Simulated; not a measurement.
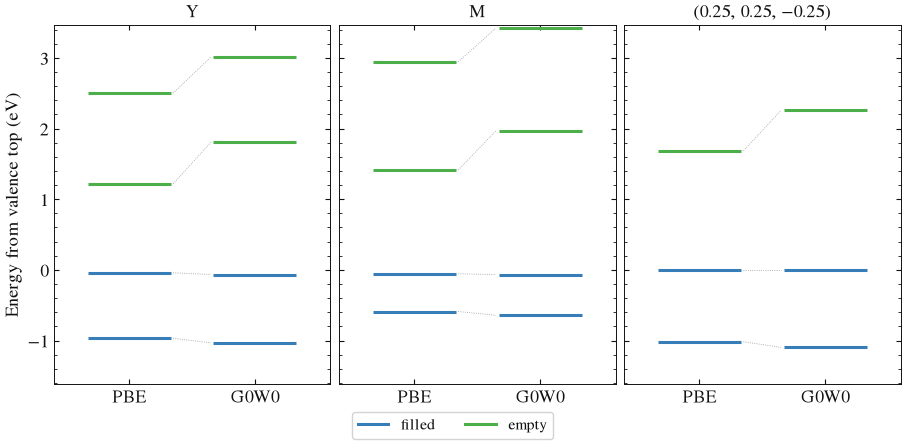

Levels at Y, M and (0.25, 0.25, −0.25) in PBE and in G0W0, each set counted from its own valence top. Only the states that were corrected are drawn, so degenerate partners can be missing. In reduced coordinates of the cell that was run, Y is (0, 0, −0.5) and M is (−0.5, −0.5, 0).

System: InSe, space group C2/m (No. 12), 4 atoms in the primitive cell, relaxed with r2SCAN+rVV10; a = 6.23 Å, b = 6.23 Å, c = 4.70 Å, α = 109.15°, β = 109.15°, γ = 38.53°. Starting point: PBE, built-in PAW set, no spin polarisation, no spin-orbit coupling, 4×4×4 k mesh, 420 eV cutoff, fixed occupations. Many-body step: G0W0 with empty bands 317, screening cutoff 120 eV and frequency treatment contour deformation.

Q: By how much does the gap open?

A: Over the k points that were corrected, the smallest gap goes from 1.22 eV in PBE ((0.25, 0.25, −0.25) to Y) to 1.80 eV in G0W0 ((0.25, 0.25, −0.25) to Y), a change of +0.58 eV (+48 %).

Q: What are the quasiparticle weights at the band edges?

A: The quasiparticle weight (renormalisation factor) lies between 0.74 and 0.78 for the top filled and first empty levels.

Q: Is the correction a rigid shift of the empty levels?

A: Counted from the valence top, the lowest empty level moves by +0.58 eV at Y, +0.55 eV at M and +0.57 eV at (0.25, 0.25, −0.25); over the 14 points that were corrected the shifts run from +0.44 to +0.60 eV: a spread of 0.16 eV on a mean of 0.56 eV, so one scissor shift describes this level only roughly. The top filled level also moves against the valence top, by −0.09 eV at R.

| k point | PBE direct gap (eV) | G0W0 direct gap (eV) |
| --- | --- | --- |
| Y | 1.26 | 1.87 |
| M | 1.47 | 2.04 |
| (0.25, 0.25, −0.25) | 1.69 | 2.26 |

The filled d shell of In makes such GW gaps lie low. Spin-orbit coupling is left out, which matters for In and Se. The k mesh is thin for GW. The cell comes from a database of computed structures, and whether it is the stable form of this composition wasn't checked. Bands, cutoffs and mesh are finite, so these values aren't at the basis limit.

Timing: the run behind this (4 atoms in its input) took 13 min on 2 threads of Arm Neoverse V1, with a peak memory of 1 GiB. Command: `dft run input.yaml --threads 2 --pin off --max-ram 2211MiB --backend cpu --events-out ev --progress --plain --runs-dir out`. The host was shared, and the program was a development build.
